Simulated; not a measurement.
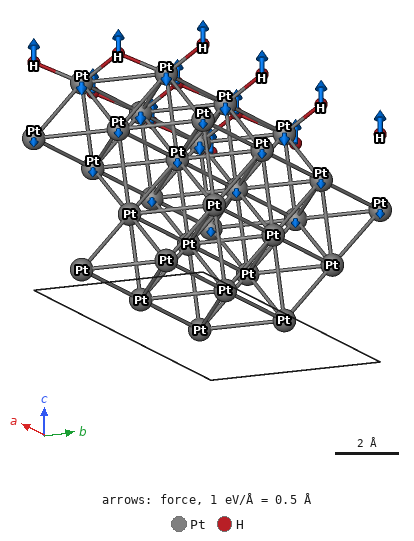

Starting geometry of a slab of composition HPt4 (cut from the Fm-3m phase) with the computed forces as blue arrows. The picture is a ball-and-stick view of the 3 × 2 repeat of the cell, outlined in the plane, without the vacuum, seen from a free direction.

Case: H put at a hollow Pt-Pt-Pt site. The slab is the (1 1 1) face of Pt with H on it. 2 atoms are held fixed.

Level of theory: DFT PBEsol, scalar-relativistic, plane waves, PAW. Set-up: plane-wave cutoff 420 eV; k-point mesh 12 × 12 × 1; occupations gaussian; smearing width 0.1 eV; no spin polarisation; dipole correction; atoms relaxed in a fixed cell; force threshold 0.03 eV/Å; at most 70 steps.

Q: What follows when this structure is relaxed?

A: It isn't relaxed: the largest force vector, on the H atom, is 1.78 eV/Å. The final displacements follow the starting forces only in part (cosine between the two patterns 0.72). The atom that moves furthest is the H atom (0.56 Å along the normal (+c)). Largest moves by element: H 0.56 Å, Pt 0.11 Å. The cell stays as it was. Near-neighbour distances that change, for instance: H–Pt 1.670 → 1.850 Å, Pt–Pt 2.775 → 2.847 Å, Pt–Pt 2.750 → 2.772 Å. Among the angles between lasting bonds that change: Pt–H–Pt 112.1° → 96.9°. After 4 geometry steps the energy has fallen by 0.508 eV per cell of the calculation. The largest force component left free by the constraints goes from 1.8 to 0.0024 eV/Å.

Limits of the set-up: the periodic images lie only 2.8 Å apart, so the values are limited by the cell's size.

Run time: the PBEsol relaxation behind this (5 atoms in its input) needed 34 s (wall time) on 2 threads of Intel Xeon Platinum 8375C (Ice Lake), with a peak memory of 0.52 GiB. The command was `dft run input.yaml --threads 2 --pin off --max-ram 5120MiB --backend cpu --events-out ev --progress --plain --runs-dir out`. The host was shared, so the time is rough. The program was a development build.
